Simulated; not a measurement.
# TiO (P-62m): reference runs

Reference runs on TiO: the cell as given and a disturbed copy.

Everything below comes from runs of the program. Logs are shortened: lines on timing, memory, paths and dates and some standing lists are left out, and cuts for length are marked.

### Step 1. Starting point

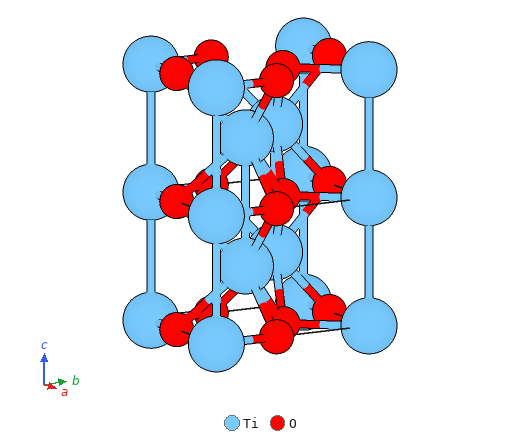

The structure, seen slightly off an axis (titanium blue, oxygen red).

The cell comes from a database or a generator and needn't be the stable form of this composition.

### Step 2. Single point, PBEsol

input.yaml reads:

```yaml
crystal:
  lattice:
    - [4.989087772, 0.0, 0.0]
    - [-2.494543886, 4.3206767523, 0.0]
    - [0.0, 0.0, 2.87331344]
  atoms:
    - { symbol: Ti, position: [0.0, 0.0, 0.0] }
    - { symbol: Ti, position: [0.3333333333, 0.6666666667, 0.5] }
    - { symbol: Ti, position: [0.6666666667, 0.3333333333, 0.5] }
    - { symbol: O, position: [0.0, 0.39444076, 0.0] }
    - { symbol: O, position: [0.39444076, 0.0, 0.0] }
    - { symbol: O, position: [0.60555924, 0.60555924, 0.0] }
hamiltonian:
  xc: pbesol
  pseudopotentials: { kind: paw }
kpoints:
  mp_grid: { grid: [6, 6, 9] }
scf:
  occupations: { method: fermi_dirac, width: 0.05 }
output:
  forces: true
  stress: true
  eigenvalues: true
```

Potentials or basis: built-in PAW.

The run is started by

```
> dft run input.yaml --threads 2 --pin off --max-ram 5632MiB --backend cpu --events-out ev --progress --plain --runs-dir out
```

Log:

```text
Warning: RAYON_NUM_THREADS=2 ignored (pool sized by the plan → 2); use --threads N
Engine: dft, x86_64-unknown-linux-gnu
Pseudopotentials: kind: paw
Pseudopotential: Ti, paw, valence charge 12, recommended cutoff 420 eV (normal), Ti.paw
Pseudopotential: O, paw, valence charge 6, recommended cutoff 420 eV (normal), O.paw
Functional definition: PBEsol
  exchange = pbesol_x
  correlation = pbesol_c
Crystal: 6 atoms, lattice volume = 61.938 Å³
Basis set: ecut = 420 eV, 1251 PW (Γ), exchange–correlation on 72×72×40 points (8 copies of the dense FFT grid, shifted against one another)
Bands: 33, of which v1, the nominal top of the filled ones, is band 27 counted from 1 (26 counted from 0)
Symmetry: 12 space group operations
Space group: P-62m (ITA 189), of the structure as read, at distance tolerance 4.0e-5 Å
k-points: 35 of 324 (time reversal used)
Non-local potential: Ti, projectors of the file, l = 0: 3, l = 1: 2, l = 2: 3, l = 3: 1
Non-local potential: O, projectors of the file, l = 0: 2, l = 1: 2, l = 2: 1
PAW form: soft (Blöchl's): semilocal exchange-correlation on the pseudo side does not see the compensation charge
PAW frozen core: Ti, regenerated for the run's functional, and the local potential with it (the file was generated under x = pbe(κ = 0.804, μ = 0.2195149727645171), c = pbe(β = 0.06672455060314922))
PAW frozen core: O, regenerated for the run's functional, and the local potential with it (the file was generated under x = pbe(κ = 0.804, μ = 0.2195149727645171), c = pbe(β = 0.06672455060314922))
PAW one-centre angular grid: Ti, 590 points (default); XC on 64 Gauss nodes
PAW one-centre angular grid: O, 110 points (default); XC on 64 Gauss nodes
Initial density: superposition of atomic densities (neutral atoms: chi_scale 0, normalization atom), corrected by the library's trained network
Initial wavefunctions: pseudopotential atomic-orbital guess
Functional: x = pbesol(κ = 0.804, μ = 0.12345679012345678), c = pbesol(β = 0.046)
SCF iter   1: F=—  HF=-9112.830215 eV  |F-HF|=—  |Δ(HF+E_count)|=         —  Δρ=1.45e-2  dr2=9.31e-2  ethr=1.77e-3  ⟨swp⟩=4.6  Hψ=4484  notcnv=0
preconditioner: auto → Kerker (q_TF=auto, 2.667 Å⁻¹)  [metal: Δε(μ)=0.084 eV  Ē_g=9.841 eV  σ=0.050 eV  W_gap=0.40  n_scr=26 (ndim 8)  ℏωp=25.8 eV  f_vac=0.000  D(μ)=0.59/eV (n_scr^D=0)]
SCF iter   2: F=—  HF=-9112.808737 eV  |F-HF|=—  |Δ(HF+E_count)|=   2.15e-2  Δρ=5.81e-3  dr2=1.81e-2  ethr=1.72e-4  ⟨swp⟩=2.1  Hψ=2055  notcnv=0
SCF iter   3: F=—  HF=-9112.805420 eV  |F-HF|=—  |Δ(HF+E_count)|=   3.32e-3  Δρ=1.81e-3  dr2=2.10e-3  ethr=3.35e-5  ⟨swp⟩=2.5  Hψ=1990  notcnv=0
SCF iter   4: F=—  HF=-9112.805051 eV  |F-HF|=—  |Δ(HF+E_count)|=   3.69e-4  Δρ=5.01e-4  dr2=1.69e-4  ethr=3.89e-6  ⟨swp⟩=2.4  Hψ=1630  notcnv=0
SCF iter   5: F=—  HF=-9112.805010 eV  |F-HF|=—  |Δ(HF+E_count)|=   4.04e-5  Δρ=1.57e-4  dr2=1.42e-5  ethr=3.13e-7  ⟨swp⟩=2.1  Hψ=1584  notcnv=0
SCF iter   6: F=—  HF=-9112.804919 eV  |F-HF|=—  |Δ(HF+E_count)|=   9.18e-5  Δρ=3.14e-5  dr2=6.69e-7  ethr=2.63e-8  ⟨swp⟩=2.1  Hψ=1650  notcnv=0
SCF iter   7: F=-9112.804918 eV  HF=-9112.804918 eV  |F-HF|=2.62e-8  |Δ(HF+E_count)|=   6.16e-8  Δρ=7.87e-6  dr2=5.14e-8  ethr=1.85e-10  ⟨swp⟩=6.1  Hψ=4456  notcnv=0
SCF 1 converged in 7 iterations: F = -9112.804918 eV  dr2 = 5.14e-8
SCF converged after 7 iterations
Free energy (F): -9112.804918 eV
Harris-Foulkes:  -9112.804918 eV  (|F-HF|=2.62e-8)
Internal energy: -9112.799666 eV  (E = F + TS)
E sigma→0 (E₀):  -9112.802292 eV
Entropy (-TS):   -0.005253 eV (-0.875 meV/atom)
Fermi energy:    15.896921 eV
--- Per-component energies (eV) ---
  E_band       = -368.434935
  E_kinetic    = 1349.686094
  E_local      = -3004.089453  (includes V_loc(G=0)·N_el)
  E_nonlocal   = 170.471070
  E_hartree    = 1191.768245
  E_xc         = -512.686557
  E_vxc        = -650.641173  (∫ρ·V_xc dr)
  E_paw        = -3524.122642  (= ΣΔE_a)
  E_vpaw       = -617.407113  (= ΣTr[D̂ρ^β])
  E_aug_tail   = 0.007630  (compensation charges beyond the density's cutoff)
  E_ewald      = -4784.358070
  E_core_change = 0.524017  (= ΣΔE_core)
  E_smearing   = -0.005253  (= −TS)
  E_closure    = -0.000000  (closes the sum)
  Σ components = -9112.804918   (vs F -9112.804918, Δ=0.00e0)
--- Forces (eV/Å), atoms counted from 1 ---
  atom   1  Ti    -0.00000000     0.00000000     0.00000000
  atom   2  Ti     0.00000000    -0.00000000     0.00000000
  atom   3  Ti     0.00000000     0.00000000     0.00000000
  atom   4  O      0.01462183    -0.02532576     0.00000000
  atom   5  O     -0.02924367     0.00000000     0.00000000
  atom   6  O      0.01462183     0.02532576     0.00000000
  max |Σ_I F_I| component: 7.98e-17 eV/Å
--- Stress (GPa, compression-positive) ---
       -5.216601      -0.000000       0.000000
        0.000000      -5.216601       0.000000
        0.000000       0.000000      -6.880229
  P = ⅓ Tr σ = -5.7711 GPa (-57.711 kbar)
--- Band table (eV; the first three rows and the last of 35) ---
  k-point 0: bands = ["-42.1524", "-42.0710", "-41.5987", "-18.7264", "-18.7264", "-18.4287", "-18.4287", "-18.4202", "-18.3287", "-18.1179", "-18.1179", "-17.5441", "-6.1086", "-4.5419", "-4.5419", "6.5716", "8.2570", "8.2570", "9.2034", "9.2034", "9.3395", "10.0298", "10.0298", "10.3583", "12.4680", "15.0571", "15.0651", "15.0651", "16.1850", "16.1850", "16.6694", "16.6694", "17.0730"]
  k-point 1: bands = ["-42.1454", "-42.0647", "-41.5935", "-18.7095", "-18.7095", "-18.4957", "-18.4154", "-18.4154", "-18.3862", "-18.1195", "-18.1195", "-17.5912", "-5.9816", "-4.5679", "-4.5679", "6.7833", "8.1621", "8.1621", "9.1090", "9.1090", "9.3883", "9.7548", "9.9835", "9.9835", "13.0985", "14.8926", "14.8926", "15.3421", "16.4411", "16.4411", "16.7790", "16.7790", "17.1669"]
  k-point 2: bands = ["-42.1273", "-42.0487", "-41.5805", "-18.6825", "-18.6662", "-18.6662", "-18.5298", "-18.3793", "-18.3793", "-18.1259", "-18.1259", "-17.7090", "-5.6560", "-4.6352", "-4.6352", "7.3336", "7.9268", "7.9268", "8.5418", "8.8440", "8.8440", "9.7074", "9.9422", "9.9422", "14.2823", "14.6003", "14.6003", "16.1513", "16.7542", "16.7542", "16.8544", "16.8544", "17.4195"]
  k-point 34: bands = ["-42.0560", "-42.0560", "-41.5558", "-18.9276", "-18.9276", "-18.6318", "-18.4383", "-18.4383", "-18.2511", "-18.1397", "-18.1397", "-17.9113", "-4.9537", "-4.7631", "-4.7631", "7.5074", "7.5074", "7.8976", "7.8976", "8.0561", "8.4435", "9.0031", "10.1825", "10.1825", "14.4405", "14.4724", "14.4724", "17.0415", "17.0415", "17.3301", "17.3449", "17.3449", "17.5268"]
```

It took 1.9 s on 2 threads of Intel Xeon 6975P-C (Granite Rapids), shared host; peak memory 0.4 GiB.

Results:

```
Free energy            : -9112.8049 eV
Pressure               : -5.8 GPa
Largest force          : 0.029 eV/Å
Band gap on the k mesh : none (metal or under the smearing width)
```

Forces in eV/Å, atoms in the order of the input:
```
Ti   0.000  0.000  0.000
Ti   0.000  0.000  0.000
Ti   0.000  0.000  0.000
O    0.015 -0.025  0.000
O   -0.029  0.000  0.000
O    0.015  0.025  0.000
```

Stress tensor (GPa, compression positive):
```
-5.22  0.00  0.00
 0.00 -5.22  0.00
 0.00  0.00 -6.88
```

Levels at points of the mesh, in eV from the Fermi level:
| k point | band 24 | band 25 | band 26 | band 27 | band 28 | band 29 | band 30 | band 31 |
| --- | --- | --- | --- | --- | --- | --- | --- | --- |
| (0.00, 0.00, 0.00) | -5.54 | -3.43 | -0.84 | -0.83 | -0.83 | 0.29 | 0.29 | 0.77 |
| (0.00, -0.50, 0.00) | -5.25 | -2.50 | -2.08 | -1.79 | 0.35 | 0.89 | 1.10 | 1.35 |

Caveat: the pressure holds a Pulay correction of +0.6 GPa for the finite cutoff; semilocal functionals often make such compounds metallic where correlation or magnetic order opens a gap, which also shifts bond lengths.

### Step 3. Single point, PBEsol (atoms moved at random, drawn with an rms of 0.05 Å)

input.yaml reads:

```yaml
crystal:
  lattice:
    - [4.989087772, 0.0, 0.0]
    - [-2.494543886, 4.3206767523, 0.0]
    - [0.0, 0.0, 2.87331344]
  atoms:
    - { symbol: Ti, position: [-0.004674, -0.009647, 0.017302] }
    - { symbol: Ti, position: [0.319184, 0.654073, 0.492832] }
    - { symbol: Ti, position: [0.656866, 0.321894, 0.495137] }
    - { symbol: O, position: [0.00276, 0.393502, 0.003509] }
    - { symbol: O, position: [0.389617, -0.003107, 0.0059] }
    - { symbol: O, position: [0.603713, 0.602415, -0.003862] }
hamiltonian:
  xc: pbesol
  pseudopotentials: { kind: paw }
kpoints:
  mp_grid: { grid: [6, 6, 9] }
scf:
  occupations: { method: fermi_dirac, width: 0.05 }
output:
  forces: true
  stress: true
  eigenvalues: true
```

Potentials or basis: built-in PAW.

The run is started by

```
> dft run input.yaml --threads 2 --pin off --max-ram 5632MiB --backend cpu --events-out ev --progress --plain --runs-dir out
```

Run time: 8 s. Hardware: 2 threads of Intel Xeon 6975P-C (Granite Rapids), shared host; peak memory 0.53 GiB.

It converged, with:

```
Free energy            : -9112.7424 eV
Pressure               : -5.1 GPa
Largest force          : 0.899 eV/Å
Band gap on the k mesh : none (metal or under the smearing width)
```

Forces in eV/Å, atoms in the order of the input:
```
Ti  -0.247  0.367 -0.424
Ti   0.586  0.505  0.457
Ti   0.151  0.394  0.319
O   -0.397 -0.647 -0.198
O    0.094 -0.270 -0.241
O   -0.187 -0.349  0.087
```

Stress tensor (GPa, compression positive):
```
-4.66  1.29  0.27
 1.29 -4.51  0.40
 0.27  0.40 -6.26
```

Levels at points of the mesh, in eV from the Fermi level:
```tsv
k point	band 25	band 26	band 27	band 28	band 29	band 30
(0.00, 0.00, 0.00)	-3.42	-0.86	-0.83	-0.80	0.26	0.33
(0.00, -0.50, 0.00)	-2.51	-2.10	-1.75	0.30	0.92	1.06
(-0.50, 0.00, 0.00)	-2.54	-2.03	-1.75	0.27	0.90	1.08
(-0.50, -0.50, 0.00)	-2.47	-2.07	-1.85	0.44	0.85	1.12
```

Caveat: the pressure holds a Pulay correction of +0.6 GPa for the finite cutoff; semilocal functionals often make such compounds metallic where correlation or magnetic order opens a gap, which also shifts bond lengths.
